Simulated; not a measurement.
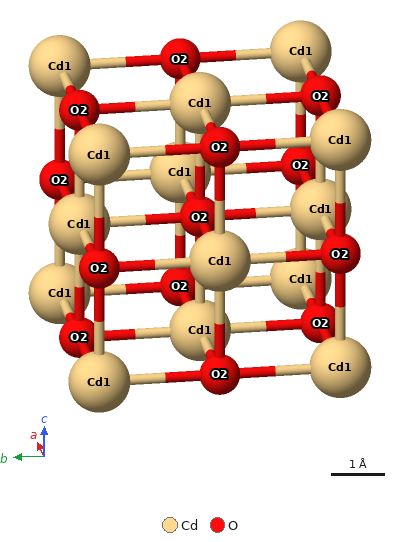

The structure as given in the input (ball-and-stick view of the cell 4 times as large as that of the calculation, set on its symmetry axes, seen at an oblique angle; atoms are numbered from 1 in the order of the input).

**Mending a single-point calculation on CdO**

System: CdO (Fm-3m, 2 atoms in the cell).
Method of the first run: DFT, r2SCAN, plane waves, PAW, no spin polarisation.

The structure derives from an entry of the Crystallography Open Database. Some settings of this run were made unusual or wrong on purpose. Text and figures count atoms from 1; the logs count them from 0 in places.

### Input, the first run
```yaml
crystal:
  lattice:
    - [0.0, 2.3478, 2.3478]
    - [2.3478, 0.0, 2.3478]
    - [2.3478, 2.3478, 0.0]
  atoms:
    - { symbol: Cd, position: [0.0, 0.0, 0.0] }
    - { symbol: O, position: [0.5, 0.5, 0.5] }
hamiltonian:
  xc: r2scan
  pseudopotentials: { kind: paw }
basis:
  ecutwfc: 180
kpoints:
  mp_grid: { grid: [7, 7, 7] }
scf:
  occupations: { method: fermi_dirac, width: 0.1 }
  lower_state_search: "off"
  max_iter: 100
output:
  forces: true
  stress: true
```

Command:
```bash
dft run input.yaml --threads 2 --pin off --max-ram 5120MiB --backend cpu --events-out ev --progress --plain --runs-dir out
```

Hardware: 2 threads of Arm Neoverse V2, 24 GiB of memory available, shared host.

### Output, shortened to warnings, some set-up lines, iterations and results (the first run)
```
Warning: basis.ecutwfc = 180 eV is below the records' recommended 500 eV, and the density's cutoff is lower with it unless basis.ecutrho_ratio is high enough to keep the records' density cutoff: compare with a run at a higher cutoff
Basis set: ecut = 180 eV, 137 PW (Γ), exchange–correlation on 60×60×60 points (64 copies of the dense FFT grid, shifted against one another)
Symmetry: 48 space group operations
k-points: 20 of 343
Initial density: superposition of atomic densities (neutral atoms: chi_scale 0, normalization atom), corrected by the library's trained network
[...]
SCF iter   1: F=-8796.507853 eV  HF=-8805.178535 eV  |F-HF|=8.67e0  |Δ(HF+E_count)|=         —  Δρ=2.84e-1  dr2=9.68e0  dr2_τ=1.25e0  ethr=1.77e-3  ⟨swp⟩=4.0  Hψ=1442  …
SCF iter   2: F=-8800.567027 eV  HF=-8800.685732 eV  |F-HF|=1.19e-1  |Δ(HF+E_count)|=    4.49e0  Δρ=7.48e-2  dr2=5.71e-1  dr2_τ=1.52e-1  ethr=1.77e-3  ⟨swp⟩=2.0  Hψ=921  …
SCF iter   3: F=-8800.636428 eV  HF=-8800.670468 eV  |F-HF|=3.40e-2  |Δ(HF+E_count)|=   1.53e-2  Δρ=3.29e-2  dr2=1.06e-1  dr2_τ=4.01e-2  ethr=1.77e-3  ⟨swp⟩=2.6  Hψ=767  …
SCF iter   4: F=-8800.654757 eV  HF=-8800.676839 eV  |F-HF|=2.21e-2  |Δ(HF+E_count)|=   6.37e-3  Δρ=1.39e-2  dr2=3.97e-2  dr2_τ=7.09e-3  ethr=4.09e-4  ⟨swp⟩=2.0  Hψ=749  …
SCF iter   5: F=-8800.670479 eV  HF=-8800.670543 eV  |F-HF|=6.44e-5  |Δ(HF+E_count)|=   6.30e-3  Δρ=1.07e-3  dr2=1.84e-4  dr2_τ=1.79e-5  ethr=1.53e-4  ⟨swp⟩=2.0  Hψ=526  …
SCF iter   6: F=-8800.670478 eV  HF=-8800.670488 eV  |F-HF|=1.02e-5  |Δ(HF+E_count)|=   5.53e-5  Δρ=2.50e-4  dr2=1.33e-5  dr2_τ=8.37e-7  ethr=7.09e-7  ⟨swp⟩=2.6  Hψ=807  …
SCF iter   7: F=-8800.670498 eV  HF=-8800.670499 eV  |F-HF|=3.75e-7  |Δ(HF+E_count)|=   1.04e-5  Δρ=4.87e-5  dr2=4.97e-7  dr2_τ=1.59e-8  ethr=5.11e-8  ⟨swp⟩=3.0  Hψ=528  …
SCF iter   8: F=-8800.670498 eV  HF=-8800.670498 eV  |F-HF|=4.01e-9  |Δ(HF+E_count)|=   1.82e-7  Δρ=5.13e-6  dr2=5.39e-9  dr2_τ=1.59e-10  ethr=3.85e-10  ⟨swp⟩=3.0  Hψ=942  …
SCF 1 converged in 8 iterations: F = -8800.670498 eV  dr2 = 5.39e-9
SCF converged after 8 iterations
Free energy (F): -8800.670498 eV
Harris-Foulkes:  -8800.670498 eV  (|F-HF|=4.01e-9)
Internal energy: -8800.667726 eV  (E = F + TS)
E sigma→0 (E₀):  -8800.669112 eV
Entropy (-TS):   -0.002772 eV (-1.386 meV/atom)
Fermi energy:    12.526742 eV
--- Per-component energies (eV) ---
  E_band       = -442.921337
  E_kinetic    = 763.365270
  E_local      = -2928.936173  (includes V_loc(G=0)·N_el)
  E_nonlocal   = 10.338633
  E_hartree    = 1319.295966
  E_xc         = -259.506368
  E_vxc        = -377.807923  (∫ρ·V_xc dr)
  E_paw        = -4238.548503  (= ΣΔE_a)
  E_vpaw       = -574.385575  (= ΣTr[D̂ρ^β])
  E_aug_tail   = 0.028165  (compensation charges beyond the density's cutoff)
  E_vtau       = 25.879843  (kinetic-family band-sum trace: ∫τ·v_τ [+ j·A + Jᵃ·Aᵃ] dr)
  E_ewald      = -3466.108004
  E_core_change = -0.596712  (= ΣΔE_core)
  E_smearing   = -0.002772  (= −TS)
  E_closure    = 0.000000  (closes the sum)
  Σ components = -8800.670498   (vs F -8800.670498, Δ=0.00e0)
--- Forces (eV/Å), atoms counted from 1 ---
  atom   1  Cd    -0.00000000     0.00000000     0.00000000
  atom   2  O      0.00000000    -0.00000000    -0.00000000
  max |Σ_I F_I| component: 1.58e-29 eV/Å
--- Stress (GPa, compression-positive) ---
       -9.377249       0.000000      -0.000000
       -0.000000      -9.377249      -0.000000
       -0.000000      -0.000000      -9.377249
  P = ⅓ Tr σ = -9.3772 GPa (-93.772 kbar)
```

What went wrong, and how is the input to be mended?

Answer. Some settings of this run were drawn to be unusual or wrong. It converged; results that depend on the unusual settings are not reference values. The program warns: the cutoff is below the recommended one.

A run of the same system that converges differs from this input as follows (lines with − go, lines with + come):
```diff
-  ecutwfc: 180
+  ecutwfc: 500
-  max_iter: 100
```

### Output, shortened to warnings, some set-up lines, iterations and results (the second run)
```
Basis set: ecut = 500 eV, 645 PW (Γ), exchange–correlation on 100×100×100 points (64 copies of the dense FFT grid, shifted against one another)
Symmetry: 48 space group operations
k-points: 20 of 343
Initial density: superposition of atomic densities (neutral atoms: chi_scale 0, normalization atom), corrected by the library's trained network
[...]
SCF iter   1: F=-8836.666542 eV  HF=-8836.658671 eV  |F-HF|=7.87e-3  |Δ(HF+E_count)|=         —  Δρ=1.17e-2  dr2=3.18e-2  dr2_τ=5.58e-2  ethr=1.77e-3  ⟨swp⟩=4.5  Hψ=1546  …
SCF iter   2: F=-8836.674782 eV  HF=-8836.678004 eV  |F-HF|=3.22e-3  |Δ(HF+E_count)|=   1.93e-2  Δρ=7.50e-3  dr2=5.90e-3  dr2_τ=2.17e-3  ethr=1.22e-4  ⟨swp⟩=2.0  Hψ=840  …
SCF iter   3: F=-8836.676961 eV  HF=-8836.677497 eV  |F-HF|=5.37e-4  |Δ(HF+E_count)|=   5.07e-4  Δρ=3.10e-3  dr2=1.56e-3  dr2_τ=2.42e-4  ethr=2.27e-5  ⟨swp⟩=2.0  Hψ=602  …
SCF iter   4: F=-8836.677360 eV  HF=-8836.677428 eV  |F-HF|=6.81e-5  |Δ(HF+E_count)|=   6.89e-5  Δρ=1.39e-3  dr2=2.85e-4  dr2_τ=2.83e-5  ethr=6.02e-6  ⟨swp⟩=2.5  Hψ=566  …
SCF iter   5: F=-8836.677408 eV  HF=-8836.677412 eV  |F-HF|=3.35e-6  |Δ(HF+E_count)|=   1.68e-5  Δρ=3.24e-4  dr2=1.34e-5  dr2_τ=3.05e-6  ethr=1.10e-6  ⟨swp⟩=2.2  Hψ=684  …
SCF iter   6: F=-8836.677397 eV  HF=-8836.677398 eV  |F-HF|=3.62e-7  |Δ(HF+E_count)|=   1.40e-5  Δρ=7.50e-5  dr2=1.08e-6  dr2_τ=9.19e-8  ethr=5.15e-8  ⟨swp⟩=2.8  Hψ=568  …
SCF iter   7: F=-8836.677397 eV  HF=-8836.677398 eV  |F-HF|=6.50e-8  |Δ(HF+E_count)|=   5.52e-9  Δρ=1.98e-5  dr2=9.92e-8  dr2_τ=4.03e-9  ethr=3.85e-10  ⟨swp⟩=2.0  Hψ=1283  …
SCF 1 converged in 7 iterations: F = -8836.677397 eV  dr2 = 9.92e-8
SCF converged after 7 iterations
Free energy (F): -8836.677397 eV
Harris-Foulkes:  -8836.677398 eV  (|F-HF|=6.50e-8)
Internal energy: -8836.674437 eV  (E = F + TS)
E sigma→0 (E₀):  -8836.675917 eV
Entropy (-TS):   -0.002961 eV (-1.480 meV/atom)
Fermi energy:    12.726254 eV
--- Per-component energies (eV) ---
  E_band       = -379.857866
  E_kinetic    = 681.919142
  E_local      = -3035.636102  (includes V_loc(G=0)·N_el)
  E_nonlocal   = 84.489234
  E_hartree    = 1409.045094
  E_xc         = -241.752136
  E_vxc        = -351.040863  (∫ρ·V_xc dr)
  E_paw        = -4268.036011  (= ΣΔE_a)
  E_vpaw       = -601.382440  (= ΣTr[D̂ρ^β])
  E_aug_tail   = 0.001058  (compensation charges beyond the density's cutoff)
  E_vtau       = 23.710339  (kinetic-family band-sum trace: ∫τ·v_τ [+ j·A + Jᵃ·Aᵃ] dr)
  E_ewald      = -3466.108004
  E_core_change = -0.596712  (= ΣΔE_core)
  E_smearing   = -0.002961  (= −TS)
  E_closure    = -0.000000  (closes the sum)
  Σ components = -8836.677397   (vs F -8836.677397, Δ=0.00e0)
--- Forces (eV/Å), atoms counted from 1 ---
  atom   1  Cd    -0.00000000     0.00000000    -0.00000000
  atom   2  O      0.00000000    -0.00000000     0.00000000
  max |Σ_I F_I| component: 1.20e-29 eV/Å
--- Stress (GPa, compression-positive) ---
        1.053842      -0.000000       0.000000
       -0.000000       1.053842       0.000000
       -0.000000      -0.000000       1.053842
  P = ⅓ Tr σ = 1.0538 GPa (10.538 kbar)
```

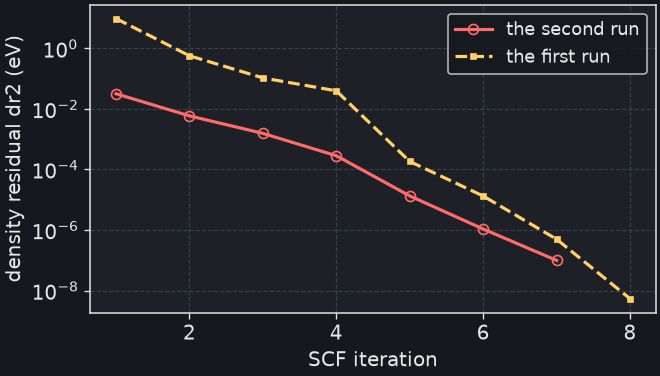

Convergence of the two runs: density residual dr2 against the SCF iteration. The second run takes 7 iterations in all, and the first run takes 8.

### The two runs side by side

```csv
quantity,the first run,the second run
outcome,converged,converged
free energy per atom (eV),−4400.3352,−4418.3387
"energy per atom, smearing taken to zero (eV)",−4400.3346,−4418.3380
pressure (GPa),−9.38,1.05
largest force (eV/Å),0.000,0.000
SCF iterations,8,7
irreducible k-points,20,20
plane waves at Γ,137,645
wall time (shared host),0.51 s,1.5 s
```

The free energy of the second run is 18003.4 meV per atom lower, which comes mainly from the change of cutoff or grids; a solver setting shouldn't move a converged energy. The pressure goes from −9.38 to 1.05 GPa. More plane waves can only lower the energy of a fixed Hamiltonian, so the higher cutoff gives the lower value. The lower cutoff gives the lower pressure, as an incomplete plane-wave basis does (Pulay stress). The SCF takes 7 iterations against 8. The plane waves at Γ go from 137 to 645.
